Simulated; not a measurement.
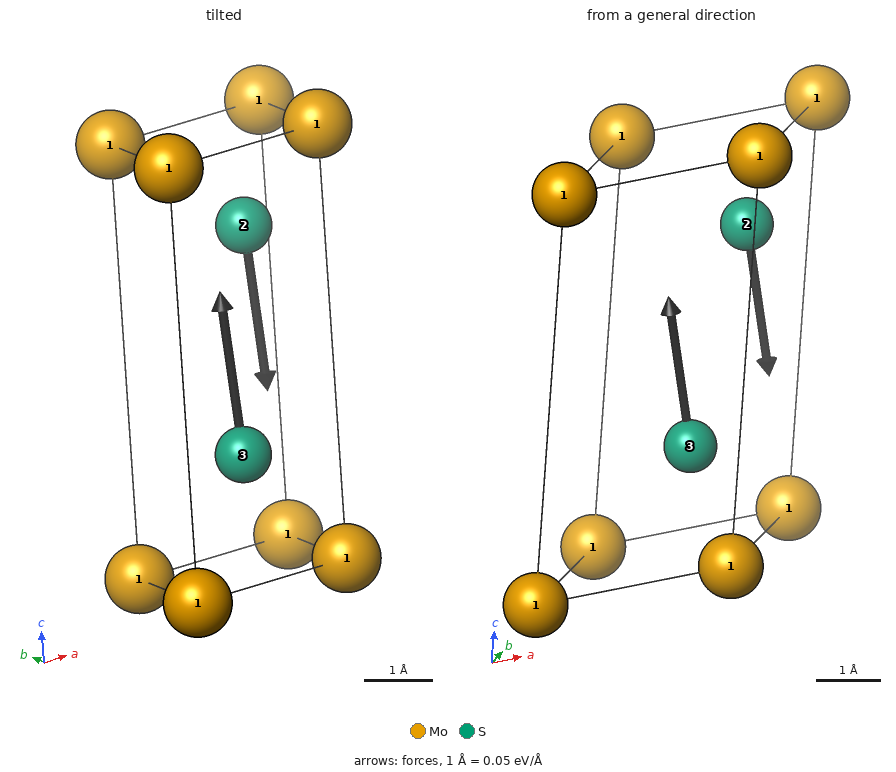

Drawn in the spheres-only manner and seen slightly off an axis and from a general direction. The wireframe shows the cell (the run's own, in a reduced setting). The arrows are the computed forces on the atoms.

System: MoS2. Calculation details: DFT, PBE, plane waves, PAW; a cutoff energy of 420 eV, k-points about 0.23 Å⁻¹ apart, Fermi-Dirac smearing of 0.02 eV, no spin polarisation.

Do the forces show a relaxed structure?

Answer. No. The atoms still feel forces of up to about 0.11 eV/Å, above a usual threshold of 0.01 to 0.03 eV/Å.

Provenance: a structure based on an entry of the Crystallography Open Database. The cell was then strained or its atoms displaced on purpose. The program was used for an electronic-structure calculation on it.

The PBE single point behind this (3 atoms in its input) took 9.7 s (wall time) on 4 threads of Intel Xeon at 2.5 GHz (Skylake/Cascade Lake), with a peak memory of 0.46 GiB. The host was shared, and the program was a development build.
